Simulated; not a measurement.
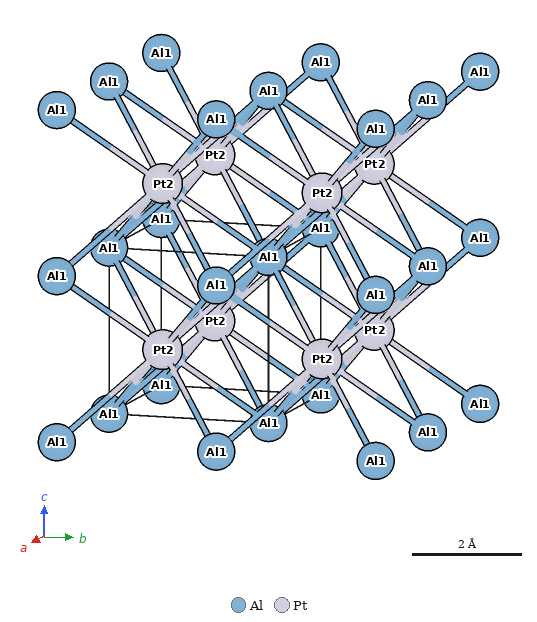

The starting structure (ball-and-stick view of the cell of the calculation, repeated 2 × 2 × 2, seen slightly off an axis; atoms are numbered from 1 in the order of the input). Near neighbours in the crystal (not all of them lie inside the picture): Al has 8 Pt at 2.68 Å; Pt has 8 Al at 2.68 Å.

# AlPt: geometry relaxation

AlPt (P4/mmm, 2 atoms in the cell), computed with DFT PBE, scalar-relativistic, plane waves, PAW, no spin polarisation.

The structure was made by swapping elements on the sites of another compound; it need not be a known phase. It belongs to a series of runs on one base structure; here: Fe -> Al on all its sites, cell and atoms relaxed. Figures and captions count atoms from 1; the log counts them from 0 in places.

Output:
```
Engine: dft, x86_64-unknown-linux-gnu
Pseudopotentials: kind: paw
Pseudopotential: Al, paw, valence charge 3, recommended cutoff 420 eV (normal), Al.paw
Pseudopotential: Pt, paw, valence charge 18, recommended cutoff 420 eV (normal), Pt.paw
Functional definition: PBE
  parameter kappa = 0.804
  parameter beta = 0.06672455060314922
  exchange = pbe_x(kappa = kappa, mu = beta*pi^2/3)
  correlation = pbe_c(beta = beta)
Crystal: 2 atoms, lattice volume = 29.531 Å³
Basis set: ecut = 420 eV, 587 PW (Γ), exchange–correlation on 48×48×48 points (8 copies of the dense FFT grid, shifted against one another)
Bands: 15, of which v1, the nominal top of the filled ones, is band 11 counted from 1 (10 counted from 0)
Symmetry: 16 space group operations
Space group: P4/mmm (ITA 123), of the structure as read, at distance tolerance 3.1e-5 Å
k-points: 288 of 2744
Non-local potential: Al, projectors of the file, l = 0: 2, l = 1: 2, l = 2: 1
Non-local potential: Pt, projectors of the file, l = 0: 3, l = 1: 2, l = 2: 2, l = 3: 1
PAW form: soft (Blöchl's): semilocal exchange-correlation on the pseudo side does not see the compensation charge
PAW one-centre angular grid: Al, 110 points (default); XC on 64 Gauss nodes
PAW one-centre angular grid: Pt, 590 points (default); XC on 64 Gauss nodes
Initial density: superposition of atomic densities (neutral atoms: chi_scale 0, normalization atom), corrected by the library's trained network
Initial wavefunctions: pseudopotential atomic-orbital guess
Functional: x = pbe(κ = 0.804, μ = 0.2195149727645171), c = pbe(β = 0.06672455060314922)
SCF iter   1: F=—  HF=-13062.356356 eV  |F-HF|=—  |Δ(HF+E_count)|=         —  Δρ=1.75e-3  dr2=8.29e-4  ethr=1.77e-3  ⟨swp⟩=5.1  Hψ=20848  notcnv=0
preconditioner: auto → none  [metal: Δε(μ)=0.033 eV  Ē_g=10.257 eV  σ=0.100 eV  W_gap=0.18  n_scr=6 (ndim 8)  ℏωp=24.6 eV  f_vac=0.000  D(μ)=0.82/eV (n_scr^D=6)  sad-step TF]
SCF iter   2: F=—  HF=-13062.357292 eV  |F-HF|=—  |Δ(HF+E_count)|=   9.36e-4  Δρ=1.11e-3  dr2=4.27e-4  ethr=3.95e-6  ⟨swp⟩=2.0  Hψ=8329  notcnv=0
SCF iter   3: F=—  HF=-13062.357297 eV  |F-HF|=—  |Δ(HF+E_count)|=   4.72e-6  Δρ=1.77e-4  dr2=1.07e-5  ethr=2.03e-6  ⟨swp⟩=2.3  Hψ=5818  notcnv=0
SCF iter   4: F=—  HF=-13062.357257 eV  |F-HF|=—  |Δ(HF+E_count)|=   4.02e-5  Δρ=3.71e-5  dr2=2.59e-7  ethr=5.08e-8  ⟨swp⟩=2.3  Hψ=6040  notcnv=0
iter 5 did not close the SCF: its close was put off for the readings that it lacked (scf_convergence_deferred on its scf_iter line)
SCF iter   5: F=-13062.357257 eV  HF=-13062.357257 eV  |F-HF|=3.35e-8  |Δ(HF+E_count)|=   5.63e-8  Δρ=1.51e-5  dr2=4.94e-8  ethr=1.23e-9  ⟨swp⟩=2.1  Hψ=6999  notcnv=0
SCF iter   6: F=-13062.357257 eV  HF=-13062.357257 eV  |F-HF|=4.11e-9  |Δ(HF+E_count)|=   3.91e-9  Δρ=5.57e-6  dr2=6.51e-9  ethr=2.35e-10  ⟨swp⟩=5.6  Hψ=22308  notcnv=0
SCF 1 converged in 6 iterations: F = -13062.357257 eV  dr2 = 6.51e-9
  greatest PAW one-centre occupation: 1.000 electrons in one spin orbital (limit 2), on the Pt atom at site 1 (counted from 0), in its partial waves of l = 0
relax step   1: F+E_penalty+E_count = -13062.35725671 eV  Δ(F+E_penalty+E_count) = +0.000e0 eV  max|allowed force component| = 2.300e-28 eV/Å  Δτ_max = 0.0000 Å  P = -0.118 GPa  Ω = 29.531 Å³  (6 SCF iters, dr2 threshold 1.00e-7 eV, accepted)
Crystal: 2 atoms, lattice volume = 29.499 Å³
Initial density: handed on by an earlier stage of this run
Initial wavefunctions: those handed on with the density
iter 1 solved again at ethr=2.93e-8 eV; its pass at ethr=3.10e-3 eV (dr2=6.15e-6 eV) is discarded
SCF iter   1: F=—  HF=-13062.357311 eV  |F-HF|=—  |Δ(HF+E_count)|=         —  Δρ=1.24e-4  dr2=6.84e-6  ethr=2.93e-8  ⟨swp⟩=2.1  Hψ=25322  notcnv=0
preconditioner: auto → none  [metal: Δε(μ)=0.027 eV  Ē_g=10.255 eV  σ=0.100 eV  W_gap=0.15  n_scr=6 (ndim 8)  ℏωp=24.7 eV  f_vac=0.000  D(μ)=0.83/eV (n_scr^D=6)]
SCF iter   2: F=—  HF=-13062.357274 eV  |F-HF|=—  |Δ(HF+E_count)|=   3.75e-5  Δρ=4.28e-5  dr2=5.71e-7  ethr=2.93e-8  ⟨swp⟩=2.3  Hψ=5968  notcnv=0
iter 3 did not close the SCF: its close was put off for the readings that it lacked (scf_convergence_deferred on its scf_iter line)
SCF iter   3: F=-13062.357274 eV  HF=-13062.357274 eV  |F-HF|=1.70e-8  |Δ(HF+E_count)|=   1.87e-7  Δρ=8.69e-6  dr2=2.36e-8  ethr=2.72e-9  ⟨swp⟩=1.8  Hψ=5435  notcnv=0
iter 4 did not close the SCF: its close was put off for the readings that it lacked (scf_convergence_deferred on its scf_iter line)
SCF iter   4: F=-13062.357274 eV  HF=-13062.357274 eV  |F-HF|=6.55e-11  |Δ(HF+E_count)|=   5.64e-9  Δρ=9.75e-7  dr2=8.27e-11  ethr=1.12e-10  ⟨swp⟩=2.4  Hψ=5972  notcnv=0
iter 5 did not close the SCF: its close was put off for the readings that it lacked (scf_convergence_deferred on its scf_iter line)
SCF iter   5: F=-13062.357274 eV  HF=-13062.357274 eV  |F-HF|=5.46e-12  |Δ(HF+E_count)|=  9.28e-11  Δρ=1.00e-7  dr2=2.05e-12  ethr=1.00e-12  ⟨swp⟩=2.2  Hψ=6470  notcnv=0
SCF iter   6: F=-13062.357274 eV  HF=-13062.357274 eV  |F-HF|=1.82e-12  |Δ(HF+E_count)|=  1.82e-12  Δρ=6.08e-9  dr2=8.98e-15  ethr=1.00e-12  ⟨swp⟩=3.0  Hψ=15812  notcnv=0
SCF 2 converged in 6 iterations: F = -13062.357274 eV  dr2 = 8.98e-15
relax step   2: F+E_penalty+E_count = -13062.35727383 eV  Δ(F+E_penalty+E_count) = -1.712e-5 eV  max|allowed force component| = 2.564e-29 eV/Å  Δτ_max = 0.0000 Å  P = +0.080 GPa  Ω = 29.499 Å³  energy of the carried Pulay correction = +1.325e-5 eV  (6 SCF iters, accepted)
Initial wavefunctions: pseudopotential atomic-orbital guess (no wavefunctions were taken with the density)
iter 1 solved again at ethr=3.57e-9 eV; its pass at ethr=3.10e-3 eV (dr2=7.50e-7 eV) is discarded
SCF iter   1: F=—  HF=-13062.357294 eV  |F-HF|=—  |Δ(HF+E_count)|=         —  Δρ=2.68e-6  dr2=3.72e-10  ethr=3.57e-9  ⟨swp⟩=3.9  Hψ=34551  notcnv=0
preconditioner: auto → none  [metal: Δε(μ)=0.028 eV  Ē_g=10.256 eV  σ=0.100 eV  W_gap=0.15  n_scr=6 (ndim 8)  ℏωp=24.7 eV  f_vac=0.000  D(μ)=0.83/eV (n_scr^D=6)]
iter 2 did not close the SCF: its close was put off for the readings that it lacked (scf_convergence_deferred on its scf_iter line)
SCF iter   2: F=-13062.357259 eV  HF=-13062.357259 eV  |F-HF|=7.09e-11  |Δ(HF+E_count)|=   3.56e-5  Δρ=1.21e-6  dr2=6.78e-11  ethr=1.77e-12  ⟨swp⟩=2.2  Hψ=7528  notcnv=0
iter 3 did not close the SCF: its close was put off for the readings that it lacked (scf_convergence_deferred on its scf_iter line)
SCF iter   3: F=-13062.357259 eV  HF=-13062.357259 eV  |F-HF|=3.64e-12  |Δ(HF+E_count)|=  6.73e-11  Δρ=3.35e-7  dr2=4.52e-12  ethr=1.00e-12  ⟨swp⟩=1.0  Hψ=4320  notcnv=0
iter 4 did not close the SCF: its close was put off for the readings that it lacked (scf_convergence_deferred on its scf_iter line)
SCF iter   4: F=-13062.357259 eV  HF=-13062.357259 eV  |F-HF|=0.00e0  |Δ(HF+E_count)|=  9.09e-12  Δρ=2.96e-8  dr2=6.97e-14  ethr=1.00e-12  ⟨swp⟩=1.0  Hψ=4320  notcnv=0
iter 5 did not close the SCF: its close was put off for the readings that it lacked (scf_convergence_deferred on its scf_iter line)
SCF iter   5: F=-13062.357259 eV  HF=-13062.357259 eV  |F-HF|=1.82e-12  |Δ(HF+E_count)|=  1.82e-12  Δρ=6.57e-9  dr2=5.68e-15  ethr=1.00e-12  ⟨swp⟩=1.0  Hψ=4320  notcnv=0
SCF iter   6: F=-13062.357259 eV  HF=-13062.357259 eV  |F-HF|=1.82e-12  |Δ(HF+E_count)|=    0.00e0  Δρ=5.08e-10  dr2=2.64e-17  ethr=1.00e-12  ⟨swp⟩=2.0  Hψ=12578  notcnv=0
SCF 3 converged in 6 iterations: F = -13062.357259 eV  dr2 = 2.64e-17
relax step   3: F+E_penalty+E_count = -13062.35725883 eV  Δ(F+E_penalty+E_count) = +1.500e-5 eV  max|allowed force component| = 2.485e-29 eV/Å  Δτ_max = 0.0000 Å  P = +0.080 GPa  Ω = 29.499 Å³  stress off target by 7.98e-2 GPa  SCF on the basis re-selected at this cell (its energy is not comparable with the rows above)  (6 SCF iters)
```

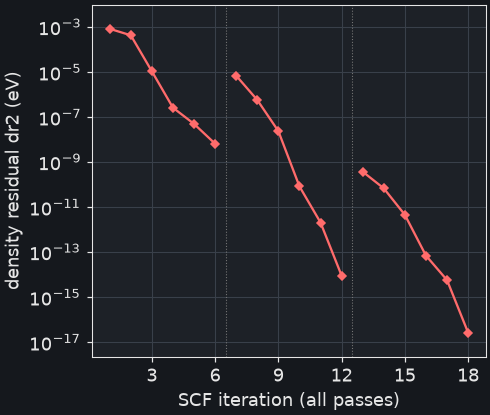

Convergence of the self-consistent field: density residual dr2 against the SCF iteration. The dotted lines part the SCF passes of the relaxation: geometry steps, rejected trials and re-solves on a re-selected basis. The passes take 6, 6 and 6 iterations.

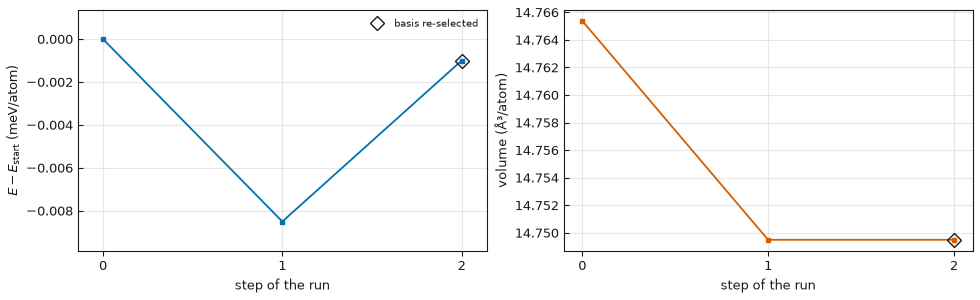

Progress of the relaxation, step by step (the first geometry is step 0 here and step 1 in the log). No atom moves by more than 0.005 Å relative to the cell. The volume changes by −0.1 %, with a = b 3.085 → 3.083 Å (0.0 %), c 3.104 → 3.103 Å (0.0 %). The space group stays P4/mmm (No. 123). The energy falls by next to nothing (0.0 meV per atom) in 1 geometry step. All forces vanish by symmetry, so only the cell relaxes. The pressure goes from −0.12 to 0.08 GPa. A last SCF at the same geometry on a re-selected plane-wave basis shifts the energy by +0.0 meV per atom. (Atoms are counted from 1 in the order of the input.)

```
basis re-selected at this cell: Δ(F+E_penalty+E_count) = +1.500e-5 eV, ΔP = -0.000 GPa vs the last step (what re-selecting the basis moved, of the pressure what is left beyond the Pulay correction that the steps carried, after the strain that the cell walked since its last selection, with what the two solves' SCF thresholds leave and, on support functions, any second-order correction that the steps lacked; it is no measure of the basis error at this ecutwfc). This SCF's stress stands 7.98e-2 GPa from its target on what of the cell is left free (relax.cell.stress_tol is 1.00e-1 GPa) and its largest allowed force component is 2.48e-29 eV/Å (relax.f_tol is 1.00e-2 eV/Å): within both
SCF converged after 6 iterations
Free energy (F): -13062.357259 eV
Harris-Foulkes:  -13062.357259 eV  (|F-HF|=1.82e-12)
Internal energy: -13062.353110 eV  (E = F + TS)
E sigma→0 (E₀):  -13062.355185 eV
Entropy (-TS):   -0.004149 eV (-2.074 meV/atom)
Fermi energy:    16.955922 eV
--- Per-component energies (eV) ---
  E_band       = -218.739730
  E_kinetic    = 664.596793
  E_local      = -2149.671275  (includes V_loc(G=0)·N_el)
  E_nonlocal   = 208.620221
  E_hartree    = 842.447544
  E_xc         = -303.455432
  E_vxc        = -334.422178  (∫ρ·V_xc dr)
  E_paw        = -9921.514691  (= ΣΔE_a)
  E_vpaw       = -292.758583  (= ΣTr[D̂ρ^β])
  E_aug_tail   = 0.000202  (compensation charges beyond the density's cutoff)
  E_ewald      = -2403.376473
  E_smearing   = -0.004149  (= −TS)
  E_closure    = -0.000000  (closes the sum)
  Σ components = -13062.357259   (vs F -13062.357259, Δ=0.00e0)
--- Forces (eV/Å), atoms counted from 1 ---
  atom   1  Al     0.00000000    -0.00000000     0.00000000
  atom   2  Pt     0.00000000    -0.00000000     0.00000000
  max |Σ_I F_I| component: 5.13e-29 eV/Å
--- Stress (GPa, compression-positive) ---
        0.079801       0.000000       0.000000
        0.000000       0.079801       0.000000
        0.000000       0.000000       0.079198
  P = ⅓ Tr σ = 0.0796 GPa (0.796 kbar)
--- Band table (eV; the first three rows and the last of 288) ---
  k-point 0: bands = ["-81.8990", "-36.1222", "-36.1222", "-36.1222", "5.4057", "11.3654", "11.3744", "14.3213", "14.3213", "14.3531", "20.7058", "20.8887", "20.8887", "25.9442", "25.9488"]
  k-point 1: bands = ["-81.8989", "-36.1258", "-36.1219", "-36.1219", "5.4986", "11.3911", "11.4064", "14.2315", "14.2315", "14.3622", "20.1430", "21.0575", "21.0575", "25.7673", "26.2439"]
  k-point 2: bands = ["-81.8987", "-36.1360", "-36.1211", "-36.1211", "5.7739", "11.4644", "11.4804", "13.9969", "13.9969", "14.3878", "18.9768", "21.5287", "21.5287", "25.3009", "26.4410"]
  k-point 287: bands = ["-81.8926", "-36.1860", "-36.1860", "-36.1801", "10.5308", "10.5435", "10.5435", "15.6110", "15.6471", "17.5596", "18.7565", "18.7677", "18.7677", "21.8011", "22.9311"]
--- Relaxed structure (2 steps of the walk, 2 accepted, 1 SCFs on fresh bases) ---
  F+E_penalty+E_count = -13062.35725883 eV   max|allowed force component| = 2.485e-29 eV/Å   (the final SCF, on the basis selected at the relaxed cell)
  cell:  # Å, volume = 29.4990 Å³
    - [3.0834602371977944, -2.4024285591292558e-35, 0.0]
    - [-2.4024285591292558e-35, 3.0834602371977944, 0.0]
    - [0.0, 0.0, 3.102634806934707]
  atoms:
    - { symbol: Al, position: [0.0, 0.0, 0.0] }
    - { symbol: Pt, position: [0.49999999999999994, 0.49999999999999994, 0.49999999999999994] }
```

Trajectory as extended XYZ (Å, eV, eV/Å), 3 frames, from step=1 to step=3:
```
2
Lattice="3.0845 0.0000 0.0000 0.0000 3.0845 0.0000 0.0000 0.0000 3.1038" Properties=species:S:1:pos:R:3:forces:R:3 step=1 energy=-13062.35726 pressure_GPa=-0.12
Al    0.0000    0.0000    0.0000    0.0000   0.0000   0.0000
Pt    1.5423    1.5423    1.5519    0.0000   0.0000   0.0000
2
Lattice="3.0835 0.0000 0.0000 0.0000 3.0835 0.0000 0.0000 0.0000 3.1026" Properties=species:S:1:pos:R:3:forces:R:3 step=2 energy=-13062.35727 pressure_GPa=0.08
Al    0.0000    0.0000    0.0000    0.0000   0.0000   0.0000
Pt    1.5417    1.5417    1.5513    0.0000   0.0000   0.0000
2
Lattice="3.0835 0.0000 0.0000 0.0000 3.0835 0.0000 0.0000 0.0000 3.1026" Properties=species:S:1:pos:R:3:forces:R:3 step=3 energy=-13062.35726 pressure_GPa=0.08
Al    0.0000    0.0000    0.0000    0.0000   0.0000   0.0000
Pt    1.5417    1.5417    1.5513    0.0000   0.0000   0.0000
```

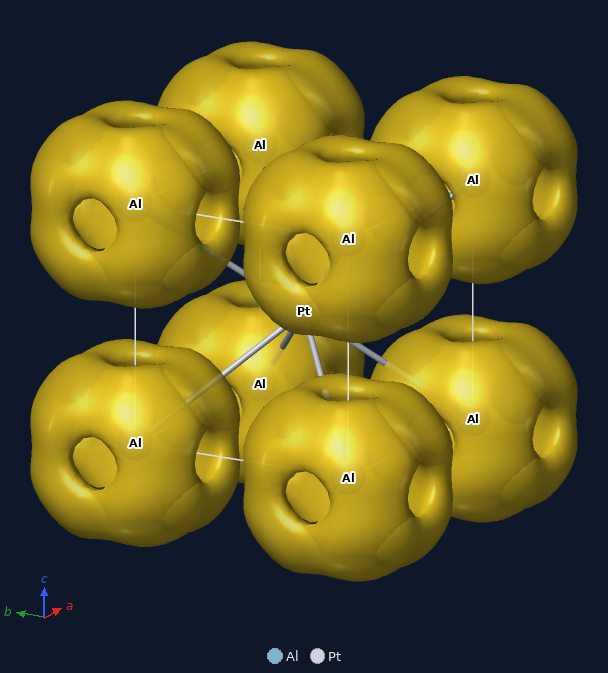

Isosurface of the ELF at 0.4 (yellow), seen at an oblique angle. Core shells and regions of very low density are left out. Sticks mark near contacts. The outline is the cell set on symmetry axes. Along the contacts the grid gives the following. Al–Pt (2.68 Å): the ELF is about 0.45 at the midpoint (no localised pair between them). The plotted fields are those of the smooth pseudo-waves, so they aren't physical inside the PAW spheres.

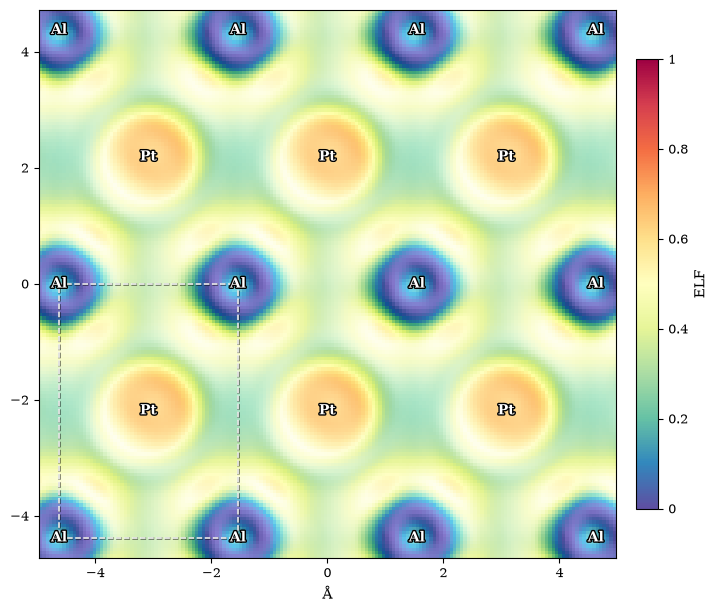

ELF on the (011̄) plane of the conventional cell. The section cuts through Al and Pt sites. Al–Pt (2.68 Å): the ELF is about 0.45 at the midpoint; no localised pair between them. The strong features right at Pt lie inside the PAW spheres (semicore, d or f shells) and say nothing about bonding.

The run was set up as follows.

Input file:
```yaml
crystal:
  lattice:
    - [3.0845484699, 0.0, 0.0]
    - [0.0, 3.0845484699, 0.0]
    - [0.0, 0.0, 3.1037851372]
  atoms:
    - { symbol: Al, position: [0.0, 0.0, 0.0] }
    - { symbol: Pt, position: [0.5, 0.5, 0.5] }
basis:
  ecutwfc: 420
kpoints:
  mp_grid: { grid: [14, 14, 14] }
hamiltonian:
  xc: pbe
scf:
  occupations: { method: gaussian, width: 0.1 }
output:
  forces: true
  stress: true
  eigenvalues: true
  write_density: true
  write_potential: true
  elf: true
  volumetric_format: npy
relax:
  adjacent_minimum: "off"
  f_tol: 0.01
  max_steps: 60
  cell: { stress_tol: 0.1 }
```

Command:
```bash
dft run input.yaml --threads 1 --pin off --max-ram 2560MiB --backend cpu --events-out ev --progress --plain --runs-dir out
```

Key numbers:

| quantity | value |
| --- | --- |
| outcome | converged |
| space group (tolerance 0.01 Å) | P4/mmm (123) |
| electrons treated | 21 |
| free energy | −13062.3573 eV |
| Fermi energy | 16.956 eV |
| gap on the k-point mesh | none (metallic) |
| pressure | 0.08 GPa |
| final volume | 29.50 Å³ |
| largest force (length of the vector) at the end | under 0.001 eV/Å |
| final cell | a = 3.083 Å, b = 3.083 Å, c = 3.103 Å, α = 90.00°, β = 90.00°, γ = 90.00° |
| hardware | 1 thread of Intel Xeon (Sapphire Rapids), 64 GiB of memory available, shared host |
| wall time | 16 s |
| peak memory | 0.47 GiB |

Notes:

Spin–orbit coupling is left out, which matters for Pt.
